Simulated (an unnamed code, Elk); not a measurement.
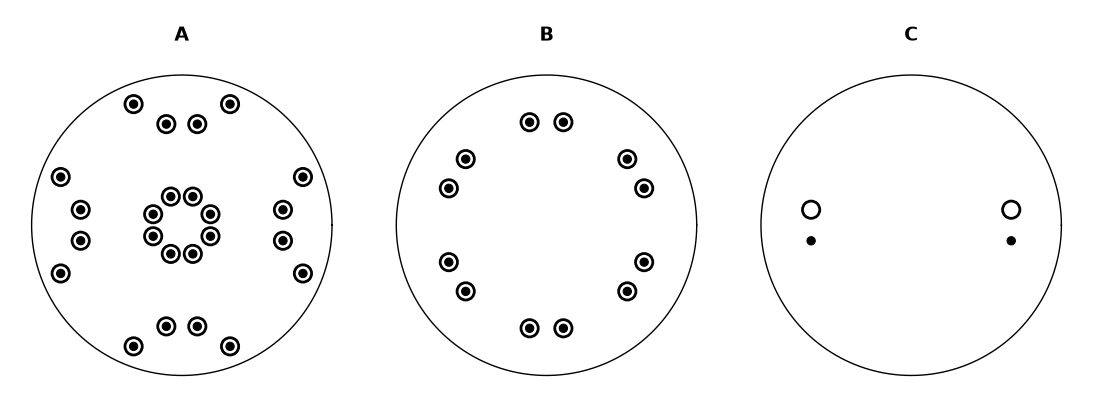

Stereographic projection: filled dots lie in the upper hemisphere, open rings in the lower. Each shows the poles of one general form. The c axis points at the viewer. Computed from the symmetry of the structures below (computed or model cells, partly hypothetical).

Q: Match each stereogram to its crystal.
1. HfRu, No. 221, Pm-3m
2. NiS, No. 194, P6_3/mmc
3. Bi, P2₁/m, No. 11

A: A is 1 (point group m-3m); B is 2 (point group 6/mmm); C is 3 (point group 2/m).

Hardware: 3 runs behind this (inputs of 2 to 4 atoms), each on one thread (processor not recorded). One program was a development build of the unnamed code.
